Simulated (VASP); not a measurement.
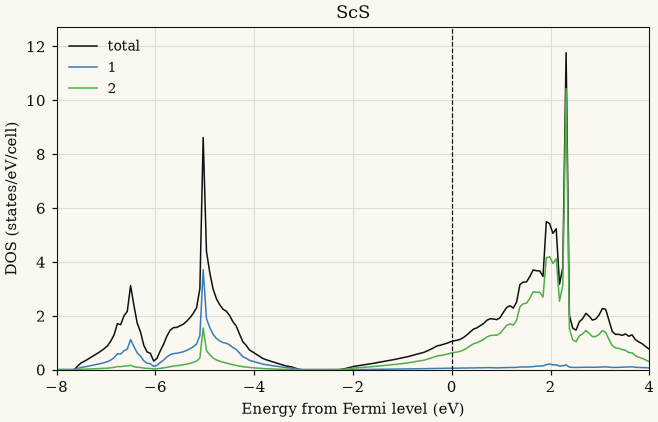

Density of states. Energies are counted from the Fermi level. The partial curves are projected inside the PAW spheres; the rest of the total lies in parts that aren't drawn and between the spheres.

Calculation on rocksalt ScS, space group Fm-3m (No. 225), 2 atoms in the primitive cell; cubic a = 5.145 Å.

Method: PBE, VASP PAW PBE potentials, release 64 (Sc_sv, S), no spin polarisation, no spin-orbit coupling, 9×9×9 k mesh in the self-consistent step, 520 eV cutoff, Methfessel-Paxton smearing of 0.042 eV (VASP 6.6.1).

### The numbered curves are projections. Which is which? The candidates: S p, Sc d.

1 is S p; 2 is Sc d.

### What is the density of states at the Fermi level?

It is a metal. The density of states at the Fermi level is about 1 per eV and cell (mean within 0.25 eV), or 0.52 per atom.

The density of states was taken on a 14×14×14 mesh with the tetrahedron method. An odd number of electrons without spin polarisation forces a metal. The cell was derived from a database entry in an earlier step, so it needn't be the measured one.

The VASP run behind this (2 atoms in its input) took 41 s of wall time on one MPI rank of Intel Xeon Platinum 8488C (Sapphire Rapids). Launch command: `mpirun -np 1 vasp_std > vasp.out`. The host was shared with other jobs, which can slow a run.
